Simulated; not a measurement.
ZnIn26P27 (charge −1): geometry relaxation (part 5 of 5)

ZnIn26P27 (defect cell, 54 atoms in the cell, total charge −1); DFT, PBE, plane-wave PAW, default files, scalar-relativistic, frozen cores, no spin polarisation; cutoff 420 eV, 3×3×3 k-mesh, Fermi–Dirac smearing of 0.01 eV. The structure derives from an entry of the Crystallography Open Database. It belongs to a series of runs on one base structure; here: Zn on a In site, charge -1, ions relaxed.

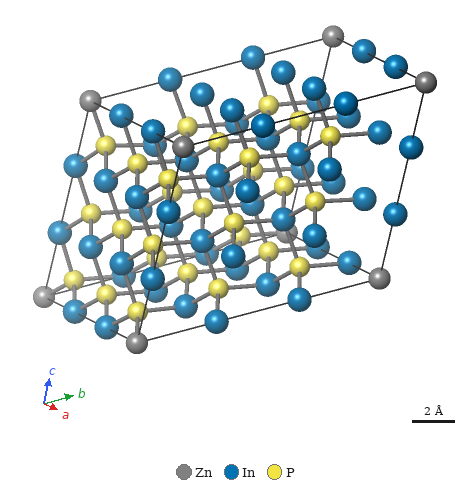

**Figure 1.** The geometry at step 4 of the log (ball-and-stick view of the cell of the calculation, seen slightly off an axis).

**Key numbers**

```tsv
quantity	value
outcome	converged
electrons treated	486
free energy	−169271.6195 eV
Fermi energy	7.225 eV
gap on the k-point mesh	0.67 eV
pressure	2.30 GPa
final volume	1364.36 Å³
field gradient V_zz (10²¹ V/m²)	Zn 0.0000, In −2.98, In −2.98, In −2.98, In 0.71, In −2.98, In −2.98, In −2.98 (the first 8 of 54 sites)
largest force (length of the vector) at the end, held atoms and coordinates included	0.017 eV/Å
hardware	4 threads of Arm Neoverse N1, 80 GiB of memory available, shared host
wall time	9.6 min (CPU time 35 min)
peak memory	6.5 GiB
```

Notes on the run: the field gradients leave out spin–orbit coupling; the SCF threshold is looser than advised for the printed stress.
